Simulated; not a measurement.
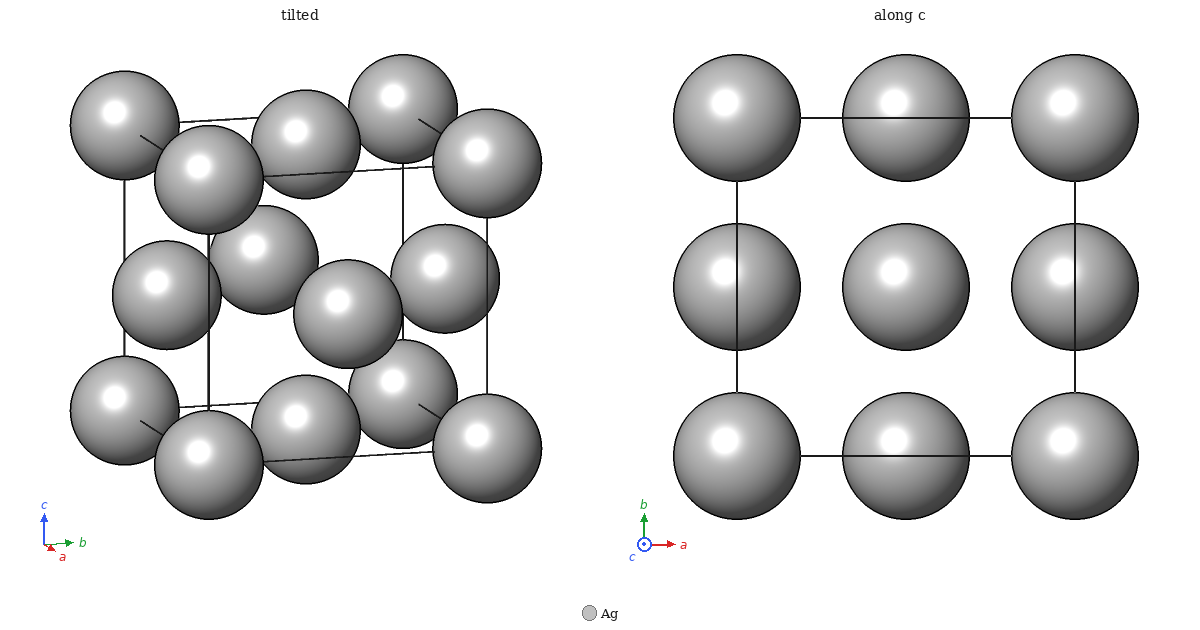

Spheres-only representation of a periodic structure, projected slightly off an axis and along the c axis. One conventional unit cell is framed, with atoms on its boundary repeated.

Ag, face-centred cubic (Cu type), space group Fm-3m (No. 225), a = 4.147 Å, b = 4.147 Å, c = 4.147 Å, α = 90.00°, β = 90.00°, γ = 90.00°. It goes back to a structure as deposited in the Crystallography Open Database. Earlier steps of the study may have refined or changed the cell and positions. It was the input of a calculation with the program.

This one geometry was computed with an electronic-structure code (DFT, plane waves, PAW) at four levels of theory: PBE, r2SCAN, LDA and PBE with spin-orbit coupling.

Which level gives the highest pressure at this volume, and what does that say about its equilibrium volume?

Highest: PBE (0.0 GPa) and PBE with spin-orbit coupling (-0.1 GPa), which points to the largest equilibrium volume. Lowest, with the smallest volume: LDA (-11.0 GPa). Levels within 0.5 GPa of each other can't be told apart.

How does the band gap change with the level of theory?

All levels give a metal.

Collect the results in a table.

| level | cutoff (eV) | k-mesh of the run's cell | gap (eV) | pressure (GPa) |
| --- | --- | --- | --- | --- |
| PBE | 420 | 18×18×18 | metal | 0.0 |
| r2SCAN | 500 | 18×18×18 | metal | -3.0 |
| LDA | 420 | 18×18×18 | metal | -11.0 |
| PBE with spin-orbit coupling | 420 | 18×18×18 | metal | -0.1 |

Gaps are taken on the k-mesh, the band path or extra points of each run.

Wall-clock times: PBE single point, 9.6 s; LDA single point, 12 s; r2SCAN single point, 20 s; PBE single point with spin-orbit coupling, 21 s. They ran on one thread of Intel Xeon Platinum 8259CL (Skylake/Cascade Lake) or Intel Xeon Platinum 8375C (Ice Lake). The times give a sense of scale, and aren't a controlled comparison. The hosts were shared, so the times are rough. The program was a development build.
